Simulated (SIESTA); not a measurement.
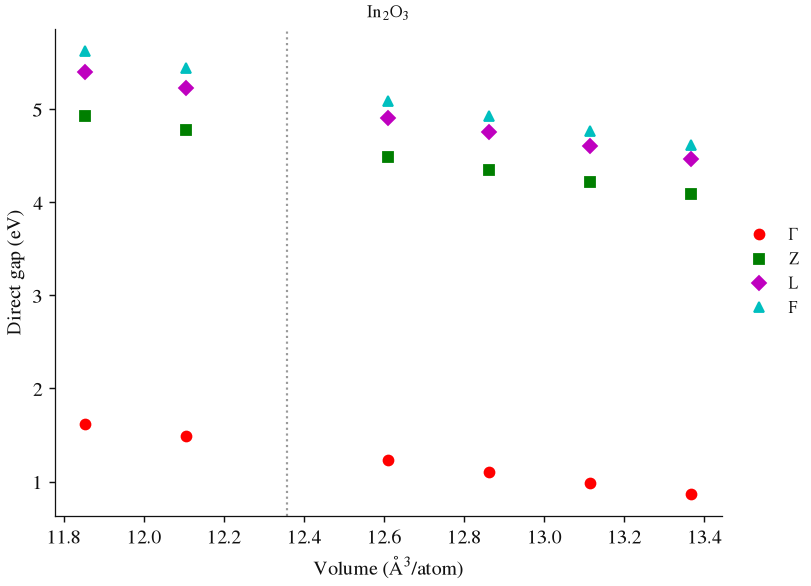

Direct gap at each named k point. In reduced coordinates of the cell that was run, Z is (0.5, 0.5, 0.5), L is (0.5, 0, 0) and F is (0.5, 0.5, 0). One run is left out (dotted line).

System: corundum-type In₂O₃, space group R-3c, 10 atoms in the primitive cell. The cell is scaled at fixed shape and fractional positions. At 12.61 Å³/atom, a = 5.487 Å, c = 14.510 Å (hexagonal axes). Method: LDA, PseudoDojo 0.4 standard (LDA files), no spin polarisation, no spin-orbit coupling, 4×4×4 k mesh, Fermi-Dirac smearing of 0.05 eV (SIESTA 5.4.2).

```
       volume  Γ (eV)  Z (eV)  L (eV)  F (eV)
11.85 Å³/atom    1.62    4.92    5.40    5.62
12.11 Å³/atom    1.49    4.78    5.23    5.44
12.61 Å³/atom    1.23    4.49    4.91    5.09
12.86 Å³/atom    1.10    4.35    4.76    4.93
13.12 Å³/atom    0.99    4.22    4.61    4.77
13.37 Å³/atom    0.87    4.09    4.47    4.62
```

> Estimate the values at 12.36 Å³/atom.

Fits through the other points against the logarithm of the volume give 1.36 eV at Γ, 4.63 eV at Z, 5.07 eV at L and 5.27 eV at F (straight lines). The run itself gives 1.35, 4.63, 5.07 and 5.26 eV, within 0.01 eV of the estimates.

> What are the deformation potentials dE/d ln V?

Straight lines against ln V have slopes of −6.3 eV at Γ, −7.0 eV at Z, −7.8 eV at L and −8.4 eV at F.

The basis of atomic orbitals isn't converged, which shifts gaps and empty levels. LDA, GGA and most meta-GGA functionals understate gaps. The usual form of In2O3 is bixbyite.

Time and hardware: 7 timed runs behind this (LDA single point; inputs of 10 atoms) took 6.3 to 8.3 min of wall time each (median 7.1 min), on one thread of Arm Neoverse V1. Launch command of the longest: `siesta In2O3.fdf > In2O3.out 2>&1`. The hosts were shared with other jobs, which can slow a run.
